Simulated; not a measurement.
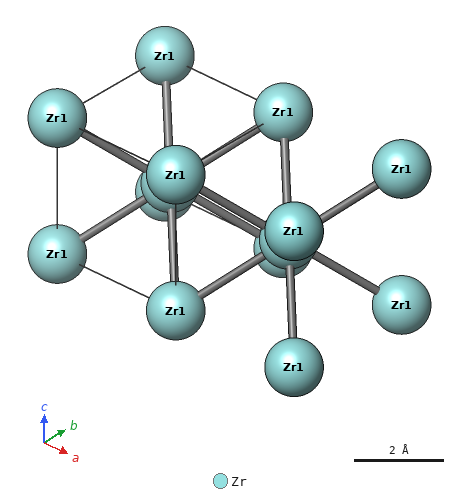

Reference structure: a symmetric starting cell of Zr. The picture is a ball-and-stick view of the conventional cell (2 times the calculation's cell), repeated 2 × 1 × 1 with one cell outlined, seen from a free direction. Lengths and directions refer to the drawn axes.

These are results of DFT PBE, scalar-relativistic, plane waves, PAW, not measurements. (plane-wave cutoff 420 eV; k-point mesh 16 × 16 × 16; occupations gaussian; smearing width 0.1 eV; no spin polarisation)

The variant: All lengths are scaled by −3.7 % (volume −10.8 %), the atoms keeping their fractional coordinates. No relaxation follows. The starting cell wasn't computed here and needn't be at equilibrium, so the pressure needn't be due to the change alone.

The input:
```yaml
crystal:
  lattice:
    - [-1.742487, 1.742487, 1.742487]
    - [1.742487, -1.742487, 1.742487]
    - [1.742487, 1.742487, -1.742487]
  atoms:
    - { symbol: Zr, position: [0.0, 0.0, 0.0] }
basis:
  ecutwfc: 420
kpoints:
  mp_grid: { grid: [16, 16, 16] }
hamiltonian:
  xc: pbe
scf:
  occupations: { method: gaussian, width: 0.1 }
output:
  forces: true
  stress: true
  eigenvalues: true
  write_density: true
  write_potential: true
  elf: true
  volumetric_format: npy
```

Run as
```bash
dft run input.yaml --threads 1 --pin off --max-ram 1331MiB --backend cpu --events-out ev --progress --plain --runs-dir out
```

What does the calculation give for the changed structure?

Answer. The pressure is 7.5 GPa (not all of it need come from the change, since the unchanged cell can be under pressure at this level too). All forces vanish by symmetry. Near-neighbour distances before and after: Zr–Zr 3.620 → 3.485 Å, Zr–Zr 3.135 → 3.018 Å. The space group stays Im-3m (No. 229).

Drawn alike, the variant:

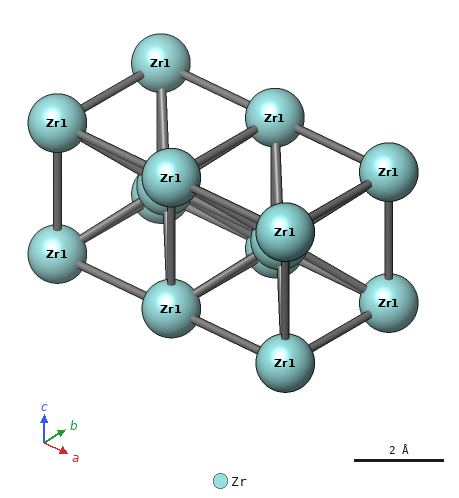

The PBE single point behind this needed 1.4 s on one thread (processor not recorded). The program was a development build.
